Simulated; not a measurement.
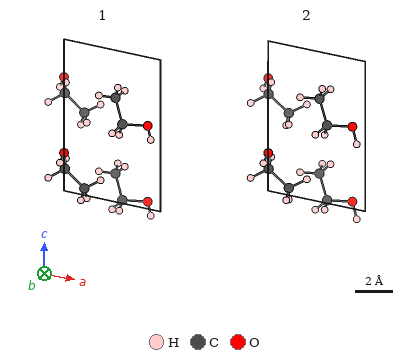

Two geometries of crystalline H6C2O (set up in Pc) (coarse preliminary run), drawn at one scale. One is the start of a relaxation, the other its converged end. The picture is a ball-and-stick view of the cell of the calculation, seen along the b axis.

These are results of DFT PBE+D3(BJ), scalar-relativistic, plane waves, PAW, not measurements. (plane-wave cutoff 420 eV; k-point mesh 4 × 4 × 4; occupations gaussian; smearing width 0.1 eV; no spin polarisation; cell and atoms relaxed; force threshold 0.05 eV/Å; at most 70 steps)

**Which geometry has the lower energy?**

Structure 2 is the relaxed one. After 7 accepted moves (8 points after the start) the energy has fallen by 305 meV per atom. The largest force component goes from 15 to 0.026 eV/Å. The pressure goes from 27.85 to −0.07 GPa. The SCF was repeated once at an unchanged geometry on a basis and grid sized afresh for the cell, which shifted the energy by 0.1 meV per atom at most. The largest moves relative to the cell, 0.23 Å, are those of H atoms. Largest moves by element: H 0.23 Å, O 0.05 Å, C 0.05 Å. The drawn cell changes as follows: a 5.377 → 5.411 Å (+0.6 %), b 6.882 → 6.886 Å (+0.1 %), c 8.255 → 8.156 Å (−1.2 %), β 102.2° → 101.9°; the volume changes by −0.4 %. Near-neighbour distances that change, for instance: H–O 0.790 → 1.001 Å, C–H 0.925 → 1.099 Å, C–H 0.948 → 1.098 Å, H–O 0.855 → 1.002 Å. Among the angles between lasting bonds that change: H–C–H 95.0° → 107.2°, H–C–C 117.8° → 110.6°, H–C–C 116.9° → 110.2°. The space group stays Pc (No. 7).

Timing: the PBE+D3(BJ) cell relaxation behind this (36 atoms in its input) took 1.8 min of wall time on 8 threads of Arm Neoverse V1, with a peak memory of 1.5 GiB. Launch command: `dft run input.yaml --threads 8 --pin off --max-ram 16384MiB --backend cpu --events-out ev --progress --plain --runs-dir out`. The host was shared with other jobs. The program was a development build.
